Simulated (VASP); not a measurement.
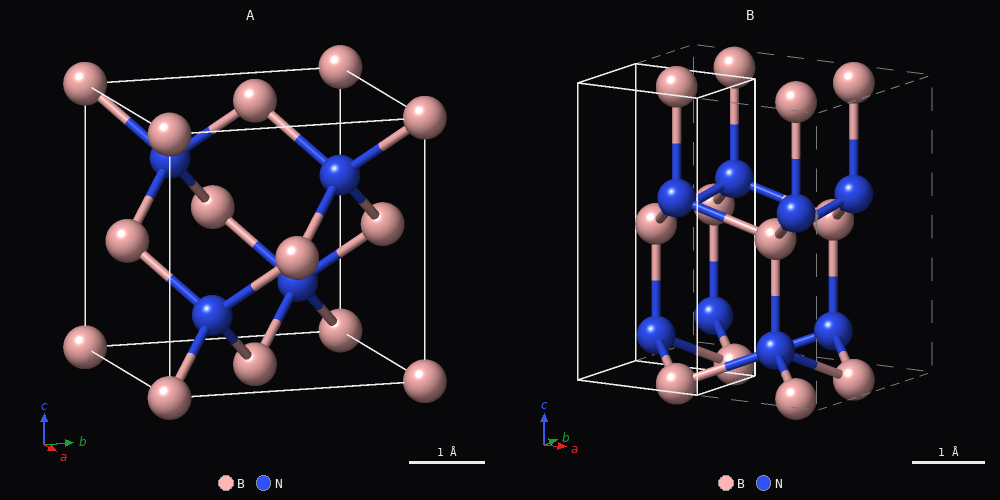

Two structures of BN, each relaxed (cell and atoms) at zero pressure; conventional cells in solid outline, small ones repeated, each panel with its own scale. Alike in all runs: VASP 6.6.1; functional PBEsol; VASP's PAW PBE potentials, release 64 (B, N); cutoff 580 eV; occupations gaussian, width 0.02 eV; no spin polarisation; no spin-orbit coupling.

**Give the type and space group of each panel.**

A: zinc blende type, F-43m; B: wurtzite, P6₃mc.

**Which of these is lowest in energy, and how far above it do the others lie?**

A, then B (+17 meV/atom), static energies at zero smearing.

**Collect the results in a table.**

| panel | space group | E − E(lowest) (meV/atom) | volume (Å³/atom) | gap (eV) |
| --- | --- | --- | --- | --- |
| A | F-43m | 0 | 5.9 | 4.28 |
| B | P6₃mc | 17 | 5.9 | 4.95 |

The starts are database entries or structure types tried for this composition, and the most stable form need not be among them. Approximate functionals can misorder forms that lie within a few tens of meV/atom, as they do the rutile and anatase forms of TiO₂. Gaps are the least found among the computed k-points, which can miss the band edges.

Caveat: semilocal functionals give gaps below the measured ones.

Cost: of two timed runs behind this (PBEsol cell relaxation; inputs of 2 to 4 atoms), the shorter took 9.3 s of wall time and the longer 29 s, on one MPI rank of Intel Xeon 6975P-C (Granite Rapids). Launch command: `mpirun -np 1 vasp_std > vasp.out`. The hosts were shared with other jobs, which can slow a run.
